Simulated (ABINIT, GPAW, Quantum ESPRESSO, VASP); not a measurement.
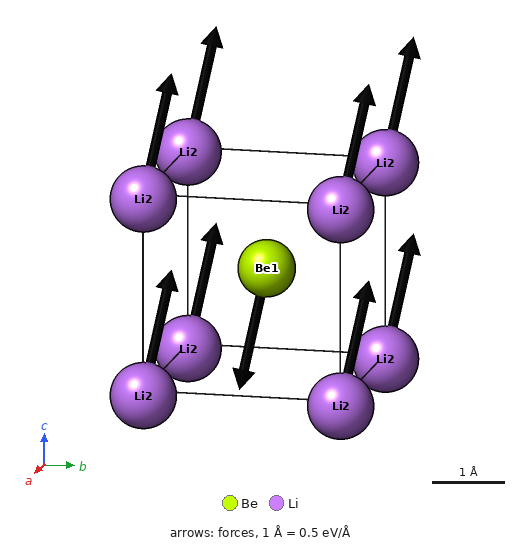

LiBe (2 atoms) with its atoms moved off their places at random, by some hundredths of an ångström. The arrows are the forces from ABINIT (JTH PAW PBE v2.0). The parent cell is a structure listed in the Materials Project. It needn't be the stable form of this composition.

```
Be Li
1.0
     2.81115    0.00000    0.00000
     0.00000    2.81115    0.00000
     0.00000    0.00000    2.81115
Be Li
1 1
Direct
  0.48367 0.50987 0.52702
  0.99911 0.00168 0.97500
```

The same cell was run in four programs or potential sets. Alike in all runs: functional PBE; k mesh 9 × 9 × 9 on the run's cell of 2 atoms; occupations fermi-dirac, width 0.05 eV; no spin polarisation; no spin-orbit coupling. The table gives the Cartesian components of the force on Be1; with the net force removed, that on Li2 is equal and opposite.

| program | Fx on Be1 (eV/Å) | Fy on Be1 (eV/Å) | Fz on Be1 (eV/Å) |
| --- | --- | --- | --- |
| ABINIT (JTH PAW PBE v2.0) | 0.198 | -0.107 | -0.638 |
| Quantum ESPRESSO (SSSP 1.3 efficiency) | 0.199 | -0.106 | -0.640 |
| VASP (PBE potentials, release 64 Be, Li_sv) | 0.199 | -0.106 | -0.641 |
| GPAW (PAW data 1.2.1) | ? | ? | ? |

Question: Estimate the row of GPAW (PAW data 1.2.1).

Answer: (0.201, -0.107, -0.649) eV/Å on Be1. The medians of the other rows are 0.199, -0.106, -0.640 eV/Å.

Question: How well do the programs agree?

Answer: The size of the force spans 0.677 to 0.688 eV/Å. Against the median force vectors, the rows deviate by 0.001 eV/Å rms as a rule, and GPAW (PAW data 1.2.1) most, by 0.009 eV/Å. With one functional throughout, the spread comes from potentials, basis sets and numerical settings. Deviations count direction as well as size.

Wall times with 2 atoms in the input: PBE single point in Quantum ESPRESSO, 20 s on one thread. The hosts were shared with other jobs, which can slow a run. Quantum ESPRESSO was version 7.5.
